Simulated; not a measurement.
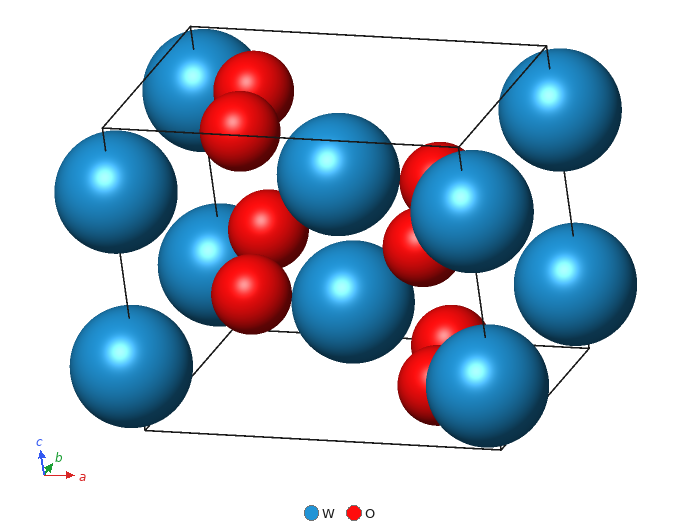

Structure drawing (spheres-only), viewed slightly off an axis. The cell (the run's own, in a reduced setting) is outlined; an atom on or near a face, edge or corner is repeated at each equivalent position.

```xyz
12
Lattice="0.0000 -4.9409 0.0000 2.7100 0.0000 4.9137 -5.6250 0.0000 0.0000" Properties=species:S:1:pos:R:3 pbc="T T T"
W    -4.3691   -0.0435    0.0722
W    -2.7135   -2.5139    2.3846
W     1.4541   -4.8974    4.8415
W    -0.2015   -2.4270    2.5291
O    -0.0434   -3.8480    1.1523
O    -1.4141   -1.3775    1.3046
O    -2.8716   -1.0929    3.7614
O    -1.5009   -3.5634    3.6091
O    -4.3008   -1.4917    1.4667
O    -2.7817   -3.9621    0.9901
O     1.3858   -3.4492    3.4470
O    -0.1333   -0.9788    3.9236
```

Electronic-structure method: unnamed code, DFT, PAW plane waves, r2SCAN. Parameters: an energy cutoff of 500 eV, k-points about 0.26 Å⁻¹ apart, Fermi-Dirac smearing of 0.1 eV, no spin polarisation.

### What are the atomic charges by Bader's partition?

W +2.38 e; O -1.22 to -1.16 e.

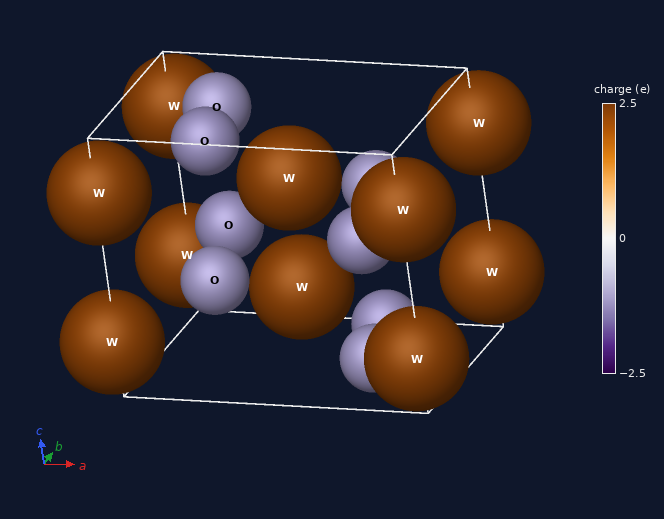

The atoms coloured by those charges.

Note that this is a measured structure from the Crystallography Open Database, scaled to 102.6 % of the listed volume, and that it hasn't been relaxed. It went into a calculation with the program.

At this level of theory the cell isn't at rest (stretched, at -8 GPa and force components up to 0.9 eV/Å), so its distances can differ from those at equilibrium, the more so the softer the solid.

Cost: the run behind this (12 atoms in its input) needed 4.2 min of wall time on one thread (processor not recorded). The program was a development build.
